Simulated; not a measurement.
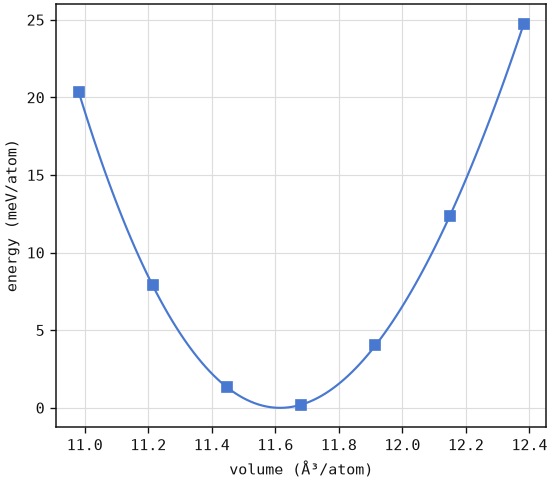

The picture above shows the energy against volume for BP, space group F-43m (No. 216).

Starting cell:
```cif
data_structure
_symmetry_space_group_name_H-M 'P 1'
_symmetry_Int_Tables_number 1
_cell_length_a 3.2089
_cell_length_b 3.2089
_cell_length_c 3.2089
_cell_angle_alpha 60.000
_cell_angle_beta 60.000
_cell_angle_gamma 60.000
_cell_volume 23.36
loop_
_atom_site_label
_atom_site_type_symbol
_atom_site_fract_x
_atom_site_fract_y
_atom_site_fract_z
_atom_site_occupancy
P1 P 0.75000 0.75000 0.75000 1
B1 B 0.00000 0.00000 0.00000 1
```

How it was computed, with an electronic-structure code: plane-wave DFT, no spin polarisation; energies at scaled volumes of the given cell, shape and fractions fixed, counted from the fit's minimum, third-order Birch-Murnaghan fit. Level: HSE03.

k mesh 5×5×5; occupations Fermi–Dirac; smearing width 0.05 eV; potentials built-in PAW; wave cutoff 420 eV; density cutoff 1680 eV.

From this curve and the settings, what does the calculation give for the pressure at the same points?

The pressure falls from 10.79 GPa at volume 10.98 Å³/atom to −9.83 GPa at 12.38 Å³/atom, and changes sign near 11.62 Å³/atom.

| volume (Å³/atom) | pressure (GPa) |
| --- | --- |
| 10.98 | 10.79 |
| 11.21 | 6.49 |
| 11.45 | 2.58 |
| 11.68 | −0.98 |
| 11.92 | −4.21 |
| 12.15 | −7.16 |
| 12.38 | −9.83 |

Caveats: coarse k mesh.

Run time: the HSE03 equation of state behind this (2 atoms in its input) took 77 s on 2 threads of AMD EPYC (Zen 3). The host was shared, and the program was a development build.
